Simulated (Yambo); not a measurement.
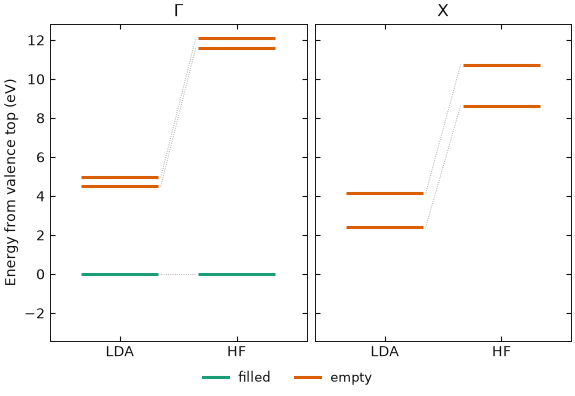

Levels at Γ and X in LDA and in HF, each set counted from its own valence top. Only the states that were corrected are drawn, so degenerate partners can be missing.

System: zincblende BeSe, space group F-43m, 2 atoms in the primitive cell; cubic a = 5.070 Å. Starting point: LDA, PseudoDojo 0.4.1 SR LDA stringent, no spin polarisation, no spin-orbit coupling, 6×6×6 k mesh, 1442 eV cutoff, fixed occupations (Yambo 5.3.0). Many-body step: HF with cutoff of exchange and Vxc 106 Ry.

What does HF do to the gap?

Answer. Over the k points that were corrected, the smallest gap goes from 2.39 eV in LDA (Γ to X) to 8.64 eV in HF (Γ to X), a change of +6.25 eV (+261 %).

Is the correction a rigid shift of the empty levels?

Answer. Counted from the valence top, the lowest empty level moves by +7.11 eV at Γ and +6.25 eV at X: a spread of 0.86 eV on a mean of 6.68 eV, so one scissor shift doesn't describe this level. Only two empty levels a point were corrected, so a higher one could drop under them. The top filled level also moves against the valence top, by −1.10 eV at X.

| k point | LDA direct gap (eV) | HF direct gap (eV) |
| --- | --- | --- |
| Γ | 4.49 | 11.60 |
| X | 5.21 | 12.56 |

Hartree-Fock has no screening and overstates gaps by far. Spin-orbit coupling is left out, which matters for Se. The k mesh is thin for exact exchange.

The Yambo run behind this (2 atoms in its input) took 6.8 s of wall time on one thread of Arm Neoverse V1. The host was shared with other jobs. The ground-state run before it isn't counted.
